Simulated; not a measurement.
Consider GaPt.

Input

```
crystal:
  lattice:
    - [4.7668906701, 0.0, 0.0]
    - [0.0, 4.7668906701, 0.0]
    - [0.0, 0.0, 4.7668906701]
  atoms:
    - { symbol: Ga, position: [0.0938799137, 0.0938799137, 0.0938799137] }
    - { symbol: Ga, position: [0.4061200863, 0.9061200863, 0.5938799137] }
    - { symbol: Ga, position: [0.9061200863, 0.5938799137, 0.4061200863] }
    - { symbol: Ga, position: [0.5938799137, 0.4061200863, 0.9061200863] }
    - { symbol: Pt, position: [0.4009385188, 0.4009385188, 0.4009385188] }
    - { symbol: Pt, position: [0.0990614812, 0.5990614812, 0.9009385188] }
    - { symbol: Pt, position: [0.5990614812, 0.9009385188, 0.0990614812] }
    - { symbol: Pt, position: [0.9009385188, 0.0990614812, 0.5990614812] }
basis:
  ecutwfc: 500
kpoints:
  mp_grid: { grid: [8, 8, 8] }
hamiltonian:
  xc: r2scan
scf:
  occupations: { method: gaussian, width: 0.1 }
output:
  forces: true
  stress: true
  eigenvalues: true
  write_density: true
  write_potential: true
  elf: true
  volumetric_format: npy
relax:
  adjacent_minimum: "off"
  f_tol: 0.01
  max_steps: 30
```

Run with:

```sh
dft run input.yaml --threads 2 --pin off --max-ram 5120MiB --backend cpu --events-out ev --progress --plain --runs-dir out
```

Below, planes, directions and counts refer to the conventional cell (a = 4.77 Å, b = 4.77 Å, c = 4.77 Å, α = 90.00°, β = 90.00°, γ = 90.00°).

The fields are those of the run's last geometry, not of the input's.

Space group P2₁3; a structure from a database of computed crystals, not necessarily the ambient phase; changed on purpose from its base cell (volume × 0.91, shape and atoms relaxed); computed pressure about 23 GPa in this cell.

The calculation used DFT r2SCAN, scalar-relativistic, plane waves, PAW.

Q: What will maps of the valence pseudo-density and electron localisation function show?

A: Ga–Pt (2.54 Å): ρ at the midpoint is about 0.47 e/Å³, with its minimum of 0.42 e/Å³ about 1.1 Å from Ga; the ELF is about 0.35 at the midpoint.

Q: Does the calculation make it a metal, or give it a gap?

A: It has no gap at the Fermi level in this calculation.

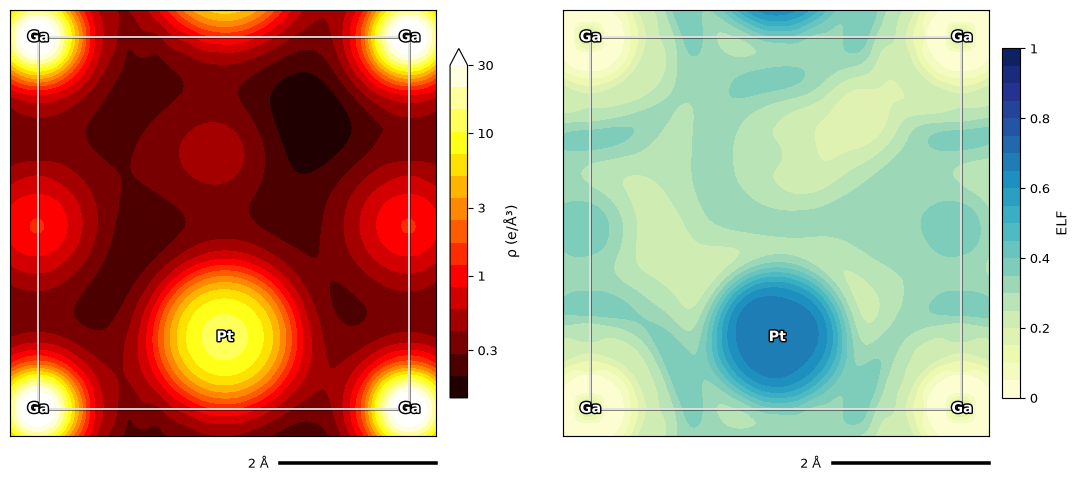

Computed valence pseudo-density and electron localisation function on the (100) plane of the conventional cell, in this order. Atoms just off the plane (Ga, 0.9 Å away and Pt, 0.9 Å away) can leave unmarked features too.

The density is the valence pseudo-density of a PAW calculation; it isn't the true density close to the nuclei.

Time and hardware: the r2SCAN relaxation behind this (8 atoms in its input) needed 1.7 min on 2 threads of Intel Xeon Platinum 8488C (Sapphire Rapids), with a peak memory of 0.97 GiB. The host was shared, and the program was a development build.
